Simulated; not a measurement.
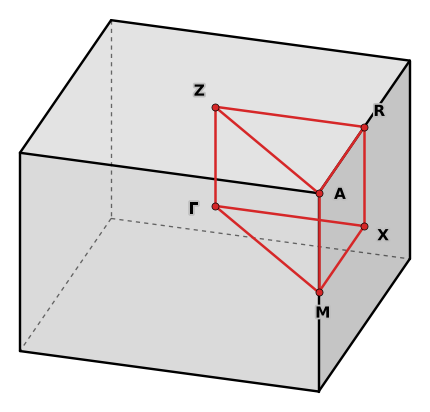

The figure shows the first Brillouin zone with its special points and a band path. Crystal: InGaAs2, the input geometry of an electronic-structure calculation (not necessarily at equilibrium). Geometry calculated from the standardised cell; symmetry tolerance 0.002 Å.

Labels and path follow the convention of Hinuma et al. (2017), as computed by seekpath.

> Name the Bravais lattice of the crystal.

A primitive tetragonal lattice (tP; extended symbol tP1). The zone is a parallelepiped in its combinatorial type: 6 faces (6 with 4 edges), 12 edges, 8 vertices.

> In which order does the conventional band path visit the special points?

Γ–X–M–Γ–Z–R–A–Z | X–R | M–A

The PBE single point behind this (16 atoms in its input) needed 2.9 s on 4 threads of AMD EPYC 9R45 (Zen 5). The host was shared with other jobs. The program was a development build.
